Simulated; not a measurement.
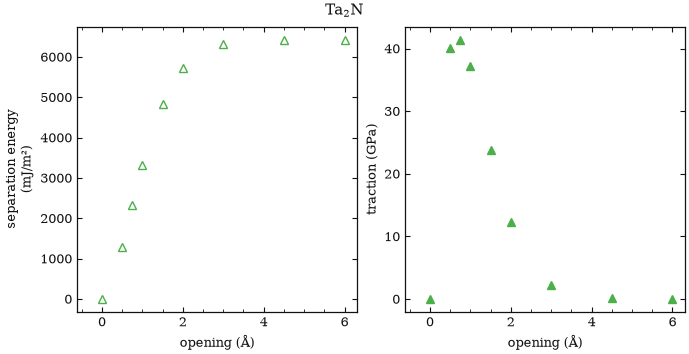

The plot gives the computed separation energy and traction against opening for Ta₂N, space group P-3m1 (No. 164).

Starting cell:
```xyz
6
Lattice="-3.0786 0.0000 0.0000 -1.5393 -2.6662 0.0000 0.0000 0.0000 9.6465" Properties=species:S:1:pos:R:3 pbc="T T T"
Ta   -3.0786   -1.7774    1.1878
Ta   -3.0786   -1.7774    6.0110
Ta   -1.5393   -0.8887    8.4588
Ta   -1.5393   -0.8887    3.6355
N     0.0000    0.0000    2.4116
N     0.0000    0.0000    7.2349
```

How it was computed, with an electronic-structure code: rigid opening of a crystal across a plane by lengthening cell vector c along the normal, one cut a cell, unrelaxed, by plane-wave density functional theory with PAW datasets, free energies less that of the undisturbed cell; scalar-relativistic. Level: PBEsol, no spin polarisation.

wave cutoff 420 eV; k mesh 17×17×5; occupations Gaussian; smearing width 0.15 eV; k shift (0, 0, 0) (mesh steps); start relaxed; height of the cut 0 (fraction of cell vector c).

The points at opening −0.30 Å, −0.15 Å and 0.25 Å are left out of the plot. What values does the calculation give there?

```tsv
opening (Å)	separation energy (mJ/m²)	traction (GPa)
-0.30	946.5	-72
-0.15	206.6	-29
0.25	401.4	28
```

Run times: 12 of the runs behind this (PBEsol single point; inputs of 6 atoms) took 8.4 to 25 s of wall time each (median 12 s), on 2 threads of Arm Neoverse V2. Launch command: `dft run input.yaml --threads 2 --pin off --max-ram 5120MiB --backend cpu --events-out ev --progress --plain --runs-dir out`. The hosts were shared, so the times are rough. The program was a development build.
